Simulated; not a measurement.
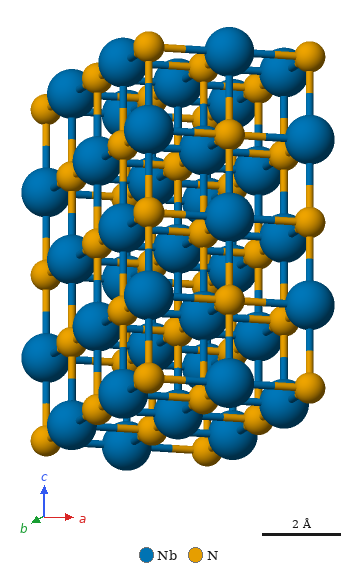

Crystalline NbN (set up in Fm-3m), before the relaxation. Style: ball-and-stick. Shown: the conventional cell (4 times the calculation's cell), repeated 1 × 2 × 2 with one cell outlined, from a free direction. Lengths and directions refer to the drawn axes.

Case: relaxed at 12 GPa.

The calculation used DFT PBEsol, scalar-relativistic, plane waves, PAW.

The input:
```yaml
crystal:
  lattice:
    - [0.0, 2.1908865822, 2.1908865822]
    - [2.1908865822, 0.0, 2.1908865822]
    - [2.1908865822, 2.1908865822, 0.0]
  atoms:
    - { symbol: Nb, position: [0.5, 0.5, 0.5] }
    - { symbol: "N", position: [0.0, 0.0, 0.0] }
basis:
  ecutwfc: 420
kpoints:
  mp_grid: { grid: [16, 16, 16] }
hamiltonian:
  xc: pbesol
scf:
  occupations: { method: fermi_dirac, width: 0.15 }
output:
  forces: true
  stress: true
  eigenvalues: true
relax:
  adjacent_minimum: "off"
  f_tol: 0.001
  max_steps: 60
  cell: { stress_tol: 0.02, p_target: 12.0 }
```

Command:
```bash
dft run input.yaml --threads 1 --pin off --max-ram 3072MiB --backend cpu --events-out ev --progress --plain --runs-dir out
```

Question: Where does the relaxation end?

Answer: No atom moves by more than 0.005 Å relative to the cell. The drawn cell changes as follows: a = b = c 4.382 → 4.333 Å (−1.1 %); the volume changes by −3.3 %. Near-neighbour distances that change, for instance: Nb1–Nb1 3.098 → 3.064 Å, Nb1–N2 2.191 → 2.166 Å. The space group stays Fm-3m (No. 225). The energy rises by 25.3 meV per cell of the calculation in 4 accepted moves (6 points after the start). With the target pressure of 12 GPa, the enthalpy E + pV changes by −26.8 meV per cell of the calculation. All forces vanish by symmetry, so only the cell relaxes. The pressure goes from 0.00 to 12.00 GPa. At 2 points the geometry stayed and the basis and grid were re-selected for the new cell (energy shift of 1.6 meV per cell of the calculation at most each time).

After the run, drawn alike:

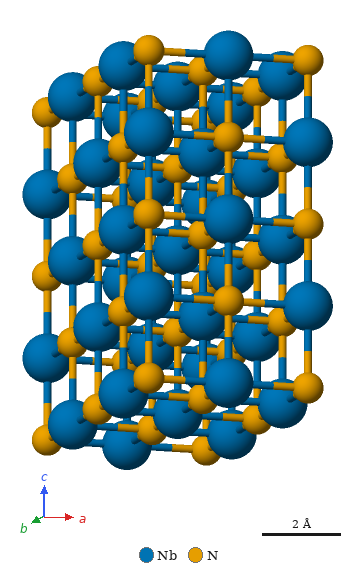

Cost: the PBEsol cell relaxation behind this (2 atoms in its input) needed 11 s of wall time on one thread of Intel Xeon 6975P-C (Granite Rapids), with a peak memory of 0.43 GiB. The host was shared with other jobs. The program was a development build.
